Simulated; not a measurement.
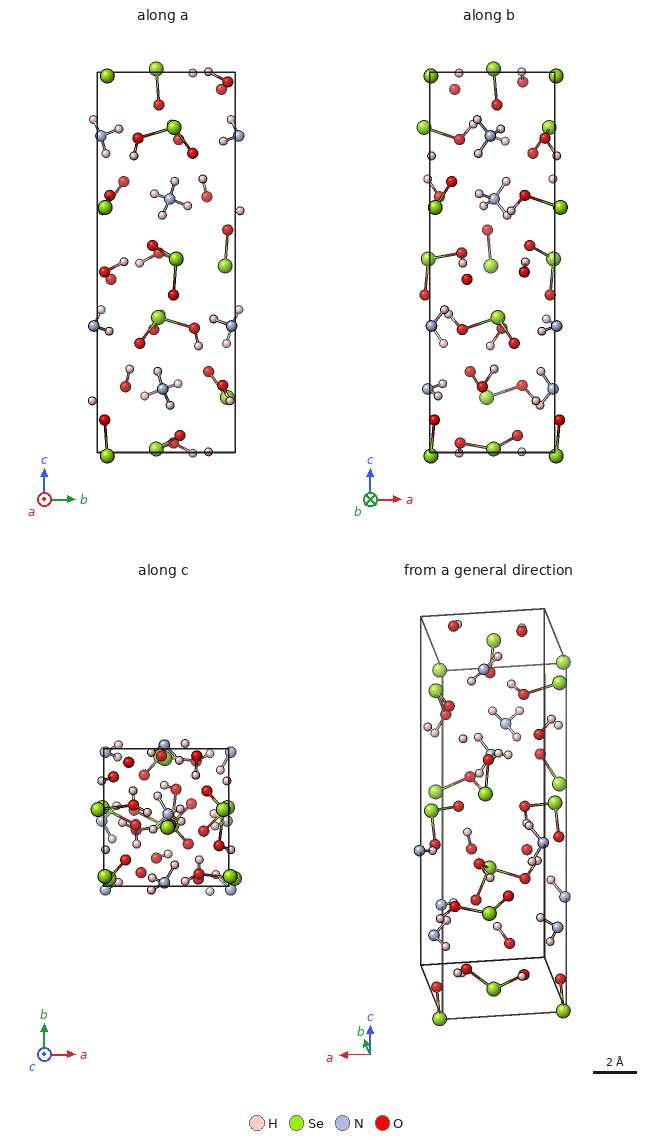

Crystal structure, ball-and-stick style, seen along the a axis, along the b axis, along the c axis and from a general direction. The wireframe shows the conventional unit cell.

The lattice constants are a = 5.916 Å, b = 6.505 Å, c = 17.951 Å, α = 90.00°, β = 90.00°, γ = 90.00°.

The composition is H7Se2NO6.

What is the coordination of N?

Four H in a tetrahedral arrangement at about 1.0 Å.

What is the coordination of Se?

Three O in a trigonal pyramidal arrangement at about 1.7 to 1.8 Å.

Describe the bonded network.

The bonds build separate H4N, H2SeO3 and HSeO3 groups.

The starting point was a structure listed in the Materials Project. Earlier steps of the study may have refined or changed the cell and positions. It went into a calculation with the program.

At this level of theory the cell isn't at rest (stretched, at -4 GPa and force components up to 1.0 eV/Å), so its distances can differ from those at equilibrium, the more so the softer the solid.

Timing: the run behind this (64 atoms in its input) took 32 min of wall time on one thread of Arm Neoverse N1, with a peak memory of 2.6 GiB. The host was shared with other jobs. The program was a development build.
